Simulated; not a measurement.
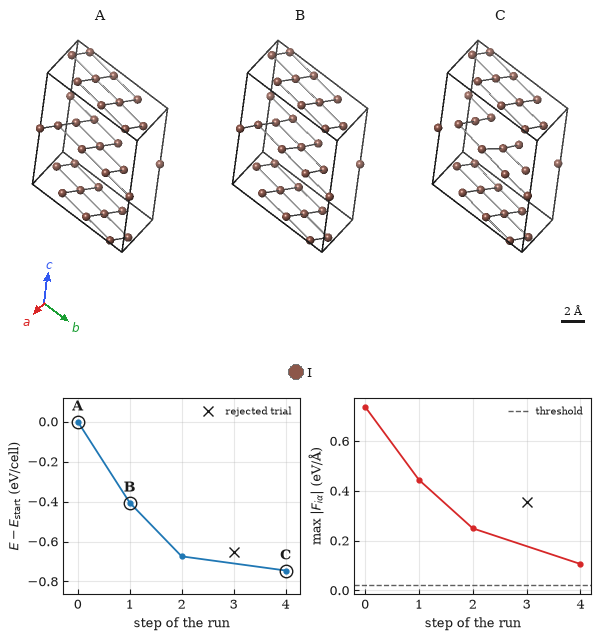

Frames of a relaxation of a defect cell of composition I, marked on the history of the run. A ball-and-stick model of the cell of the calculation (origin shifted), seen slightly off an axis.

Case: I vacancy, atoms relaxed.

Theory: DFT PBE+D3(BJ), scalar-relativistic, plane waves, PAW. Settings: plane-wave cutoff 420 eV; k-point mesh 4 × 4 × 4; occupations gaussian; smearing width 0.1 eV; no spin polarisation; atoms relaxed in a fixed cell; force threshold 0.02 eV/Å; at most 50 steps.

What happens along the run?

Answer. The run was cut off at its time limit before the relaxation converged, so the last structure is only a point on the way. The largest moves, 0.33 Å, are those of I atoms. The lattice vectors keep their values. Near-neighbour distances that change, for instance: I–I 3.196 → 3.689 Å, I–I 3.196 → 2.944 Å, I–I 3.196 → 3.003 Å, I–I 3.196 → 3.362 Å. Among the angles between lasting bonds that change: I–I–I 180.0° → 172.9°, I–I–I 90.1° → 95.9°. After 3 accepted moves (4 points after the start) the energy has fallen by 0.745 eV per cell of the calculation. Largest force component: 0.74 eV/Å at the start, 0.11 eV/Å at the end. The line search rejected the trial step at point 3 of the run, counted from 0. From step 0 to 1: I atoms move most (0.14 Å), energy −0.406 eV per cell of the calculation. From step 1 to 4: I atoms move most (0.22 Å), energy −0.339 eV per cell of the calculation.

```
step  E − E(0), meV/atom  largest force component, eV/Å      note
   0                0.00                         0.7382          
   1              -21.35                         0.4442          
   2              -35.49                         0.2493          
   3              -34.22                         0.3540  rejected
   4              -39.22                         0.1060
```

The PBE+D3(BJ) relaxation behind this (19 atoms in its input) was stopped at its time limit after 5.7 min of wall time on 4 threads of Intel Xeon Platinum 8259CL (Skylake/Cascade Lake), with a peak memory of 4.3 GiB. Command: `dft run input.yaml --threads 4 --pin off --max-ram 9216MiB --backend cpu --events-out ev --progress --plain --runs-dir out`. The host was shared, so the time is rough. The program was a development build.
